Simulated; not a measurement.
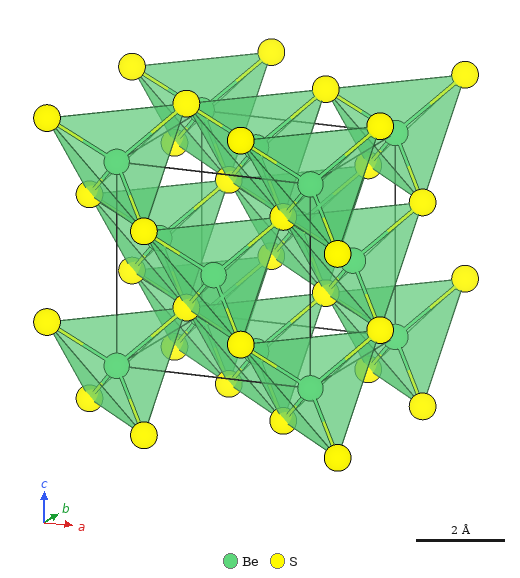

This is a symmetric starting cell of BeS (made from another compound by putting S in place of Se). A polyhedral model of the conventional cell (4 times the calculation's cell), seen slightly off an axis. Lengths and directions refer to the drawn axes.

Computed with an electronic-structure code, DFT PBE, scalar-relativistic, plane waves, PAW. Settings: plane-wave cutoff 420 eV; k-point mesh 8 × 8 × 8; occupations gaussian; smearing width 0.02 eV; no spin polarisation.

Change: All lengths are scaled by +2.8 % (volume +8.7 %), the atoms keeping their fractional coordinates. No relaxation follows. The starting cell wasn't computed here and needn't be at equilibrium, so the pressure needn't be due to the change alone.

> What is the effect?

The pressure is −5.9 GPa (not all of it need come from the change, since the unchanged cell can be under pressure at this level too). All forces vanish by symmetry. Among the bonded contacts that change: Be–S 2.104 → 2.163 Å. The space group stays F-43m (No. 216).

Drawn alike, the variant:

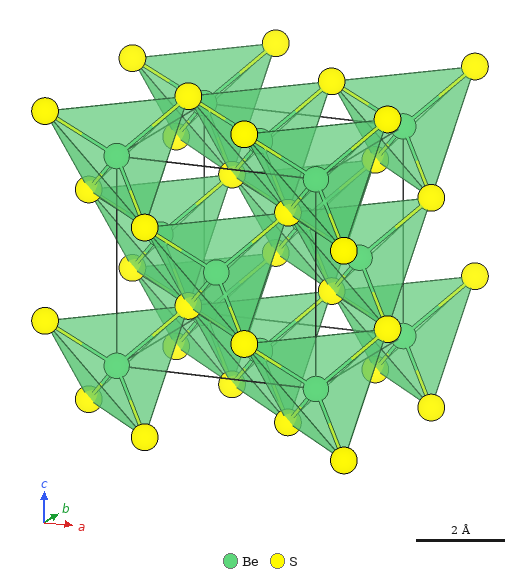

The PBE single point behind this (2 atoms in its input) took 3.3 s of wall time on one thread (processor not recorded). Command: `dft run input.yaml --threads 1 --pin off --max-ram 1331MiB --backend cpu --events-out ev --progress --plain --runs-dir out`. The program was a development build.
